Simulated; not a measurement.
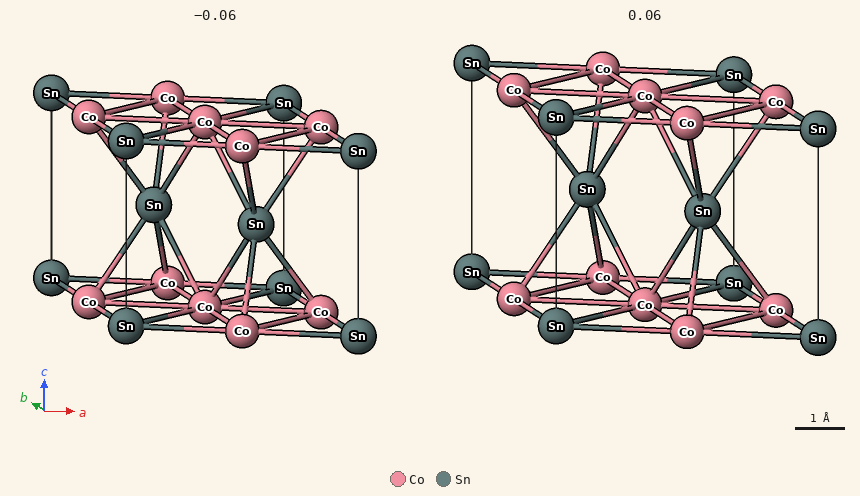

Solid CoSn (set up in P6/mmm), under equal strain along all axes (cell held, atoms fixed by symmetry), with energies (extrapolated to zero smearing) counted from the relaxed crystal, which is the row at zero. The picture shows the first and the last member. A ball-and-stick model of the cell of the calculation, seen slightly off an axis.

Computed with an electronic-structure code: DFT PBEsol, scalar-relativistic, plane waves, PAW. Settings: plane-wave cutoff 420 eV; k-point mesh 12 × 12 × 8; occupations gaussian; smearing width 0.1 eV; no spin polarisation.

| strain | energy (meV/atom) | a (Å) | c (Å) |
| --- | --- | --- | --- |
| −0.06 | 305.31 | 4.907 | 3.918 |
| −0.04 | ? | ? | ? |
| −0.02 | 28.82 | 5.115 | 4.085 |
| 0.0 | 0.00 | 5.220 | 4.168 |
| 0.02 | 25.12 | 5.324 | 4.252 |
| 0.04 | 92.93 | 5.429 | 4.335 |
| 0.06 | 194.10 | 5.533 | 4.419 |

Fill in the missing row.

A parabola through three neighbouring rows (−0.06, −0.02, 0.0) gives, with Lagrange weights, (0.3333)(305.31) + (1.0000)(28.82) + (−0.3333)(0.00) = 130.58 meV/atom. The calculation gives 125.15 meV/atom (a = 5.011 Å, c = 4.002 Å). The estimate is 5.43 meV/atom too high. From the first member to the last: Co–Sn 2.453 → 2.766 Å, Co–Co 2.453 → 2.766 Å, Co–Sn 2.418 → 2.726 Å.

The whole series:

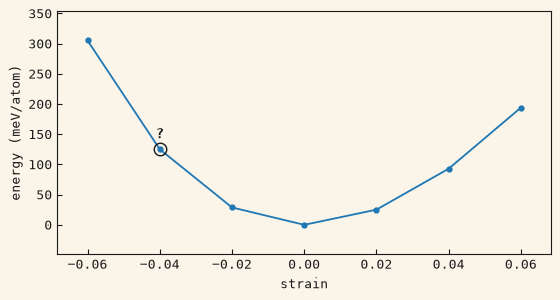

Run times: 7 of the runs behind this (PBEsol single point; inputs of 6 atoms) took 33 to 53 s of wall time each (median 47 s), on one thread of AMD EPYC 7R43 (Zen 3) or Arm Neoverse V1. Launch command: `dft run input.yaml --threads 1 --pin off --max-ram 2560MiB --backend cpu --events-out ev --progress --plain --runs-dir out`. The hosts were shared with other jobs. The program was a development build.
